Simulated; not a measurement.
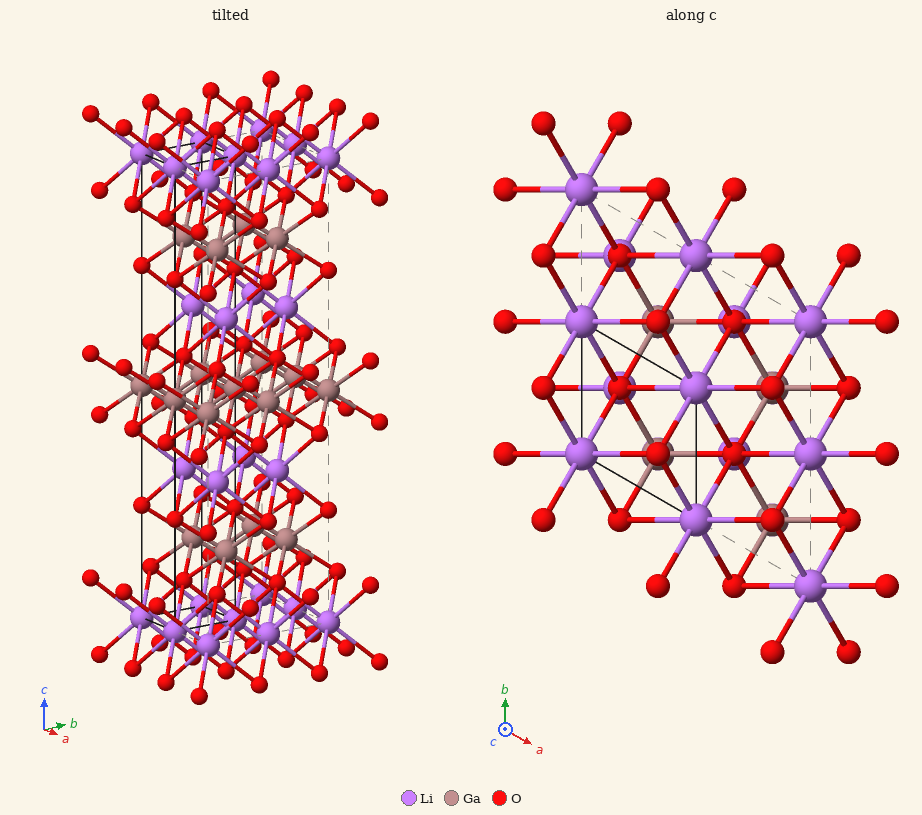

Shown here is a ball-and-stick view of the crystal, taken slightly off an axis and along the c axis. The conventional unit cell (solid box) is repeated to 2×2×1 cells. A few atoms beyond the faces are included.

Describe the crystal.

The stoichiometry is LiGaO₂. It belongs to space group R-3m (No. 166) and has a rhombohedral (trigonal R) lattice. Prototype: α-NaFeO₂ type. With Z = 3, the cell contains 3 Li, 3 Ga, 6 O. Each Li is bonded to six O in an octahedral arrangement. The neighbours of Ga are six O in an octahedral arrangement. Each O has three Ga and three Li in a distorted octahedral arrangement. With all bonds counted the structure is a three-dimensional framework. Leaving out the bonds to Li, what remains is GaO2 layers parallel to (001).

The structure was taken from a structure as deposited in the Crystallography Open Database. Earlier steps of the study may have refined or changed the cell and positions. An electronic-structure calculation with the program was run on it.

At this level of theory the cell isn't at rest (compressed, at 6 GPa), so its distances can differ from those at equilibrium, the more so the softer the solid.

Time and hardware: the PBE single point behind this (16 atoms in its input) took 2.8 s of wall time on 4 threads (processor not recorded). Command: `dft run input.yaml --threads 4 --pin off --max-ram 5120MiB --backend cpu --events-out ev --progress --plain --runs-dir out`. The program was a development build.
